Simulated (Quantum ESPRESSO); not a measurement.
## GaN: 7 runs along one coordinate

System: GaN (P6₃mc, 4 atoms in the cell).
Method: Kohn-Sham DFT of a periodic cell, LDA, GBRV 1.5 LDA, no spin polarisation (Quantum ESPRESSO 7.5).

The 7 runs differ only in the geometry, by an even scaling of the cell at fixed fractional positions. The structure derives from an entry of the Crystallography Open Database.

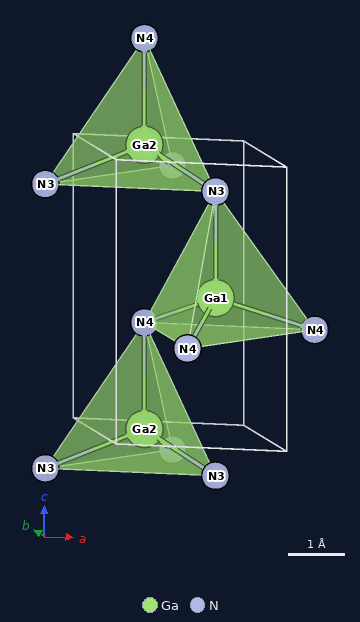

Figure 1. The structure of run 4 (polyhedral view of the cell of the calculation, seen slightly off an axis; polyhedra are completed across the faces of the cell; atoms are numbered from 1 in the order of the input).

## Input of run 4
```
&CONTROL
  calculation = 'scf'
  prefix = 'pwscf'
  outdir = './tmp'
  pseudo_dir = './pseudo'
  tprnfor = .true.
  tstress = .true.
  disk_io = 'nowf'
/
&SYSTEM
  ibrav = 0
  nat = 4
  ntyp = 2
  ecutwfc = 45
  ecutrho = 360
  nbnd = 33
  occupations = 'smearing'
  smearing = 'fd'
  degauss = 0.00367493
/
&ELECTRONS
  conv_thr = 8d-10
  electron_maxstep = 120
  mixing_beta = 0.5
/
ATOMIC_SPECIES
Ga    69.7230 ga_lda_v1.4.uspp.F.UPF
N     14.0070 n_lda_v1.2.uspp.F.UPF
CELL_PARAMETERS angstrom
   3.1800000000    0.0000000000    0.0000000000
  -1.5900000000    2.7539607840    0.0000000000
   0.0000000000    0.0000000000    5.1660000000
ATOMIC_POSITIONS crystal
Ga     0.6666666667    0.3333333333    0.5000000000
Ga     0.3333333333    0.6666666667    0.0000000000
N      0.6666666667    0.3333333333    0.8750000000
N      0.3333333333    0.6666666667    0.3750000000
K_POINTS automatic
10 10 5 0 0 0
```

Command:
```bash
OMP_NUM_THREADS=1 pw.x -in pw.in > pw.out
```

Run 6 differs from it as follows:
```diff
-   3.1800000000    0.0000000000    0.0000000000
-  -1.5900000000    2.7539607840    0.0000000000
-   0.0000000000    0.0000000000    5.1660000000
+   3.2218469041    0.0000000000    0.0000000000
+  -1.6109234521    2.7902012661    0.0000000000
+   0.0000000000    0.0000000000    5.2339814801
```

## Results, with one run withheld

```tsv
run	volume per atom (Å³)	free energy per atom, from the lowest run given (meV)	pressure (GPa)	gap on the mesh (eV)
1	10.632	13.88	8.81	2.40
2	10.858	3.65	3.94	2.26
3	11.084	0.00	−0.42	2.12
4	11.310	2.19	−4.33	1.98
5	11.537	9.62	−7.84	1.85
6	11.763	?	?	?
7	11.989	38.17	−13.79	1.59
```

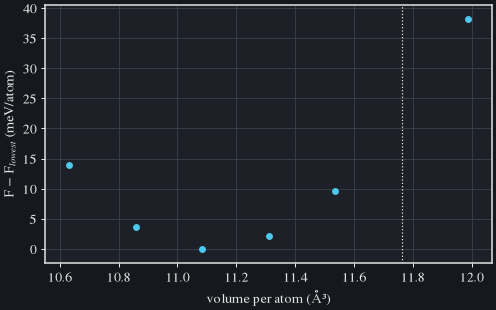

Figure 2. Free energy per atom of the runs given; the dotted line marks run 6.

What should run 6 give?

A cubic polynomial in V^(−2/3) (the Birch–Murnaghan form), fitted to the 6 runs given, misses them by at most 0.02 meV per atom. With x = V^(−2/3) − 0.19952 Å⁻², it reads F = 0.65029 − 1037.5 x + 3.8781e+05 x² + 3.5023e+05 x³ (meV per atom). At run 6 it gives 21.79 meV per atom, and the run itself gives 21.83. The slope of the fit gives a pressure −dF/dV of −10.17 GPa there, and the run prints −10.98 GPa. The two needn't agree exactly: the fit is approximate, and the printed stress carries an error of its own. The fit has its minimum at 11.109 Å³ per atom, where V d²F/dV² gives 201 GPa. Cell shape and fractional positions are held, so this is the stiffness under even scaling; the relaxed bulk modulus wasn't computed. The gap on the mesh goes, without turning, from 2.40 eV in run 1 to 1.59 eV in run 7; run 6 has 1.72 eV. These are gaps of this functional on this mesh, which can miss the band edges; they aren't the measured gap.

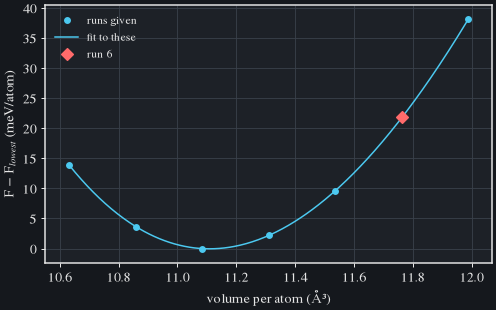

Figure 3. The fit and the withheld run.

## Some lines of the output (run 6)
```
[...]
     total energy              =    -865.19350901 Ry
     total energy              =    -869.98294900 Ry
     total energy              =    -870.42488739 Ry
     total energy              =    -870.41093135 Ry
     total energy              =    -870.42414650 Ry
     total energy              =    -870.42548692 Ry
     total energy              =    -870.42554192 Ry
     total energy              =    -870.42554277 Ry
     total energy              =    -870.42554296 Ry
     the Fermi energy is    10.9429 ev
!    total energy              =    -870.42554296 Ry
     The total energy is F=E-TS. E is the sum of the following terms:
     Computing stress (Cartesian axis) and pressure
          total   stress  (Ry/bohr**3)                   (kbar)     P=     -109.79
```

Cost: 7 timed runs behind this (LDA single point; inputs of 4 atoms) took 24 to 34 s of wall time each (median 26 s), on one thread of Intel Xeon at 2.6 GHz (Ice Lake). The hosts were shared, so the times are rough.
